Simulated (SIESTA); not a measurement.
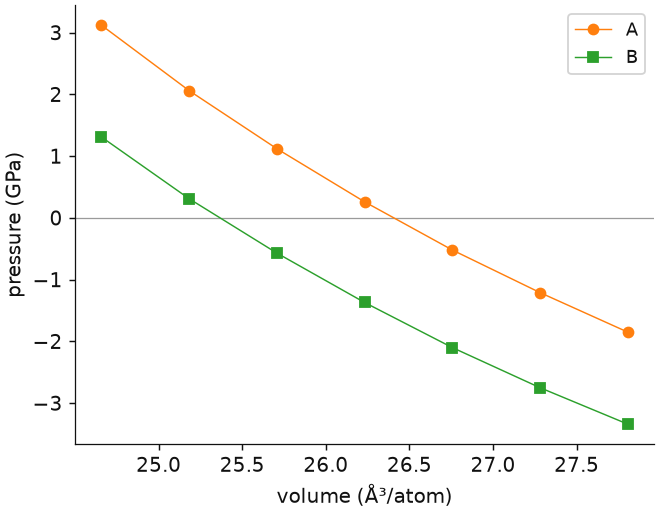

The picture above shows the pressure against volume, with one curve for each functional, for MgBr₂ (space group P-3m1). The labels are replaced by letters. In alphabetical order the cases are: LDA; PBEsol.

Computed with SIESTA 5.4.2: DFT in numerical atomic orbitals with pseudopotentials, no spin polarisation; energies at scaled volumes of the given cell, shape and fractions fixed, counted from the fit's minimum, third-order Birch-Murnaghan fit. All runs: no spin polarisation.

- k mesh: 8×8×5
- occupations: Fermi–Dirac
- smearing width: 0.05 eV
- potentials: PseudoDojo 0.4 standard, converted to PSML, two zetas on semicore shells

Question: Which letter stands for which functional?

Answer: A: PBEsol; B: LDA.

Caveats: mulliken charges of long orbitals; the atomic fractions, and in a volume scan the shape, are frozen while scaling, which makes layered, chain and framework solids too stiff.

Cost: 16 timed runs behind this (inputs of 3 atoms) needed 27 s to 7.8 min of wall time each (median 63 s), on one thread of Arm Neoverse V1 or Intel Xeon at 2.5 GHz (Skylake/Cascade Lake). The hosts were shared with other jobs, which can slow a run.
